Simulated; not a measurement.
Input file:

```
crystal:
  lattice:
    - [0.0, -7.208609557, -5.263967225]
    - [7.208609557, 0.0, 5.263967225]
    - [-7.208609557, 0.0, 5.263967225]
  atoms:
    - { symbol: Hf, position: [0.25, 0.25, 0.5] }
    - { symbol: Hf, position: [0.75, 0.5, 0.75] }
    - { symbol: Hf, position: [0.25, 0.5, 0.25] }
    - { symbol: Hf, position: [0.25, 0.0, 0.75] }
    - { symbol: Hf, position: [0.75, 0.25, 0.0] }
    - { symbol: Hf, position: [0.75, 0.75, 0.5] }
    - { symbol: Hf, position: [0.25, 0.75, 0.0] }
    - { symbol: Hf, position: [0.75, 0.0, 0.25] }
    - { symbol: Hf, position: [0.0, 0.5, 0.5] }
    - { symbol: Hf, position: [0.5, 0.75, 0.75] }
    - { symbol: Hf, position: [0.0, 0.75, 0.25] }
    - { symbol: Hf, position: [0.0, 0.25, 0.75] }
    - { symbol: Hf, position: [0.5, 0.5, 0.0] }
    - { symbol: Hf, position: [0.5, 0.0, 0.5] }
    - { symbol: Hf, position: [0.0, 0.0, 0.0] }
    - { symbol: Hf, position: [0.5, 0.25, 0.25] }
    - { symbol: O, position: [0.75, 0.4716260487, 0.9716260487] }
    - { symbol: O, position: [0.25, 0.4716260487, 0.4716260487] }
    - { symbol: O, position: [0.25, 0.9716260487, 0.9716260487] }
    - { symbol: O, position: [0.75, 0.2216260487, 0.2216260487] }
    - { symbol: O, position: [0.75, 0.7216260487, 0.7216260487] }
    - { symbol: O, position: [0.25, 0.7216260487, 0.2216260487] }
    - { symbol: O, position: [0.75, 0.9716260487, 0.4716260487] }
    - { symbol: O, position: [0.5, 0.5283739513, 0.7783739513] }
    - { symbol: O, position: [1.0, 0.7783739513, 0.0283739513] }
    - { symbol: O, position: [0.5, 0.7783739513, 0.5283739513] }
    - { symbol: O, position: [0.5, 0.2783739513, 0.0283739513] }
    - { symbol: O, position: [1.0, 0.5283739513, 0.2783739513] }
    - { symbol: O, position: [1.0, 0.0283739513, 0.7783739513] }
    - { symbol: O, position: [0.5, 0.0283739513, 0.2783739513] }
    - { symbol: O, position: [1.0, 0.2783739513, 0.5283739513] }
    - { symbol: O, position: [0.5, 0.2783739513, 0.5283739513] }
    - { symbol: O, position: [1.0, 0.5283739513, 0.7783739513] }
    - { symbol: O, position: [0.5, 0.5283739513, 0.2783739513] }
    - { symbol: O, position: [0.5, 0.0283739513, 0.7783739513] }
    - { symbol: O, position: [1.0, 0.2783739513, 0.0283739513] }
    - { symbol: O, position: [1.0, 0.7783739513, 0.5283739513] }
    - { symbol: O, position: [0.5, 0.7783739513, 0.0283739513] }
    - { symbol: O, position: [1.0, 0.0283739513, 0.2783739513] }
    - { symbol: O, position: [0.25, 0.9716260487, 0.4716260487] }
    - { symbol: O, position: [0.75, 0.2216260487, 0.7216260487] }
    - { symbol: O, position: [0.25, 0.2216260487, 0.2216260487] }
    - { symbol: O, position: [0.25, 0.7216260487, 0.7216260487] }
    - { symbol: O, position: [0.75, 0.9716260487, 0.9716260487] }
    - { symbol: O, position: [0.75, 0.4716260487, 0.4716260487] }
    - { symbol: O, position: [0.25, 0.4716260487, 0.9716260487] }
    - { symbol: O, position: [0.75, 0.7216260487, 0.2216260487] }
  host:
    lattice:
      - [3.6043047785, 0.0, 0.0]
      - [0.0, 3.6043047785, 0.0]
      - [0.0, 0.0, 5.263967225]
    atoms:
      - { symbol: Hf, position: [0.5, 0.5, 0.5] }
      - { symbol: Hf, position: [0.0, 0.0, 0.0] }
      - { symbol: O, position: [0.0, 0.5, 0.6932520973] }
      - { symbol: O, position: [0.5, 0.0, 0.8067479027] }
      - { symbol: O, position: [0.5, 0.0, 0.3067479027] }
      - { symbol: O, position: [0.0, 0.5, 0.1932520973] }
basis:
  ecutwfc: 420
  xc_grid: 2
kpoints:
  mp_grid: { grid: [2, 2, 2], shift: [0.5, 0.5, 0.5] }
hamiltonian:
  xc: pbe
scf:
  occupations: { method: gaussian, width: 0.01 }
output:
  forces: true
  stress: false
  eigenvalues: true
  charged_corrections: { defect_position: [0.25, 0.22162605, 0.72162605] }
  write_density: true
  write_potential: true
  elf: true
  volumetric_format: npy
relax:
  adjacent_minimum: "off"
  f_tol: 0.025
  max_steps: 45
```

Launched as:

```sh
dft run input.yaml --threads 4 --pin off --max-ram 10240MiB --backend cpu --events-out ev --progress --plain --runs-dir out
```

The fields are those of the run's last geometry, not of the input's.

All numbers below come from an electronic-structure code, DFT PBE, scalar-relativistic, plane waves, PAW.

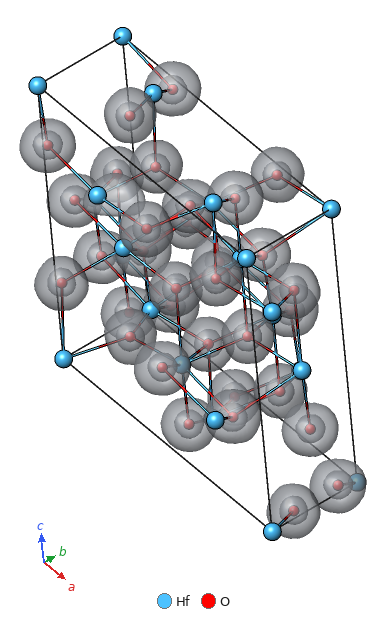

Hf16O31 (cell with a defect). Isosurface of the ELF at 0.75 (grey), seen slightly off an axis. Core shells and regions of very low density are left out. Sticks mark near contacts.

Core electrons are frozen (PAW), and the valence fields are smoothed inside the atomic spheres.

Question: Identify the bonds, lone pairs and shells in this picture.

Answer: The surface consists of 31 regions wrapped around O (the valence shell of each) and one pocket between the atoms, centred on no nucleus (multi-centre or interstitial), counted in one cell of 47 atoms. Any copies at cell faces, edges or corners count once.

Values along some short contacts:
Hf–O (2.04 Å): the ELF peaks at about 0.85 in the valence shell of O, 0.6 Å from its nucleus, and drops to about 0.20 between the two atoms: no localised pair shows between them. Hf–O (2.09 Å): the ELF peaks at about 0.85 in the valence shell of O, 0.6 Å from its nucleus, and drops to about 0.20 between the two atoms (no shared electron pair shows on this line).

Question: Does the calculation give a band gap?

Answer: It is gapped, with a Kohn–Sham gap of 1.6 eV on the k-point mesh, an upper bound to the gap of this method.

The PBE relaxation behind this (47 atoms in its input) took 5.7 min on 4 threads of Arm Neoverse V2, with a peak memory of 3 GiB. The machine was shared with other jobs. The program was a development build.
